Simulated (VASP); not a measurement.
This input was run:

INCAR:
```
SYSTEM = CaS
PREC = Accurate
ENCUT = 520
EDIFF = 1E-6
ISMEAR = 0
SIGMA = 0.02
LREAL = .FALSE.
LASPH = .TRUE.
NELM = 80
ALGO = Normal
ISIF = 2
LWAVE = .FALSE.
LCHARG = .FALSE.
METAGGA = R2SCAN
LMIXTAU = .TRUE.
```

KPOINTS:
```
Automatic mesh
0
G
  8 8 8
  0 0 0
```

POSCAR:
```
CaS
1.0
    0.0000000000      2.8430000000      2.8430000000
    2.8430000000      0.0000000000      2.8430000000
    2.8430000000      2.8430000000      0.0000000000
Ca S
1 1
Direct
    0.0000000000      0.0000000000      0.0000000000
    0.5000000000      0.5000000000      0.5000000000
```

KPOINTS_OPT:
```
path GXWKGLUWLK,UX
15
line-mode
reciprocal
 0.0000000000  0.0000000000  0.0000000000  G
 0.5000000000  0.0000000000  0.5000000000  X

 0.5000000000  0.0000000000  0.5000000000  X
 0.5000000000  0.2500000000  0.7500000000  W

 0.5000000000  0.2500000000  0.7500000000  W
 0.3750000000  0.3750000000  0.7500000000  K

 0.3750000000  0.3750000000  0.7500000000  K
 0.0000000000  0.0000000000  0.0000000000  G

 0.0000000000  0.0000000000  0.0000000000  G
 0.5000000000  0.5000000000  0.5000000000  L

 0.5000000000  0.5000000000  0.5000000000  L
 0.6250000000  0.2500000000  0.6250000000  U

 0.6250000000  0.2500000000  0.6250000000  U
 0.5000000000  0.2500000000  0.7500000000  W

 0.5000000000  0.2500000000  0.7500000000  W
 0.5000000000  0.5000000000  0.5000000000  L

 0.5000000000  0.5000000000  0.5000000000  L
 0.3750000000  0.3750000000  0.7500000000  K

 0.6250000000  0.2500000000  0.6250000000  U
 0.5000000000  0.0000000000  0.5000000000  X
```

System: rocksalt CaS, space group Fm-3m, 2 atoms in the primitive cell.

Method: r2SCAN, VASP PAW PBE potentials, release 64 (Ca_sv, S), no spin polarisation, no spin-orbit coupling, 8×8×8 k mesh, 520 eV cutoff (VASP).

Predict the main features of the band structure and density of states. The path is Γ–X–W–K–Γ–L–U–W–L–K|U–X.

The bands leave a gap. The gap along this path is 2.79 eV and indirect, from the valence-band top at Γ to the conduction-band bottom at X; the smallest direct gap is 3.62 eV, at X. Three bands meet at the valence-band top at Γ: it is triply degenerate (spin aside). The direct gaps are 5.21 eV at K, 3.62 eV at X and 5.21 eV at U. Within the window shown, the tallest peak of the filled states lies 1.1 eV under the valence-band top, at about 4.2 states per eV and cell.

The PAW data sets were made with another functional. LDA, GGA and most meta-GGA functionals understate gaps.

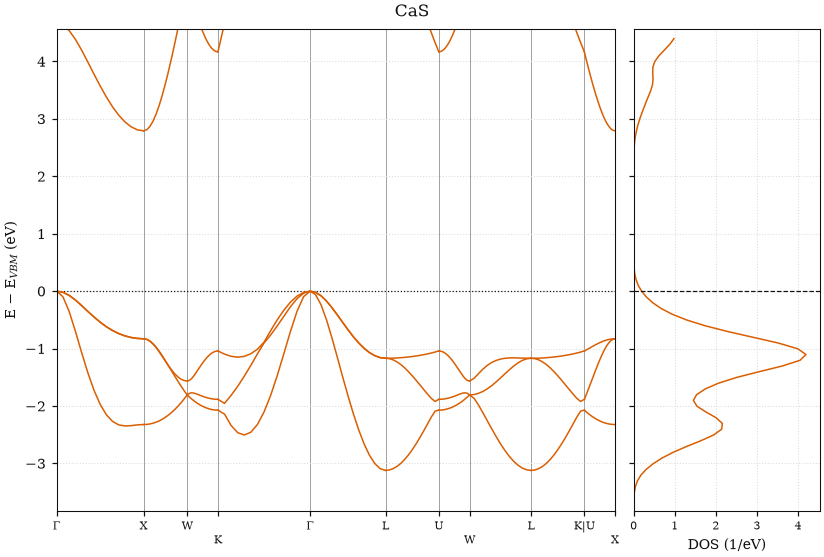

Band structure and density of states. Energies are counted from the top of the valence band. The DOS curve is built from the levels of the k mesh with Gaussians 0.55 eV wide, which also blur the band edges; ripples of that width can come from the mesh.

Timing: the r2SCAN band structure behind this (2 atoms in its input) took 1.9 min of wall time on one MPI rank of Intel Xeon 6975P-C (Granite Rapids). The command was `mpirun -np 1 vasp_std > vasp.out`. The host was shared with other jobs, which can slow a run.
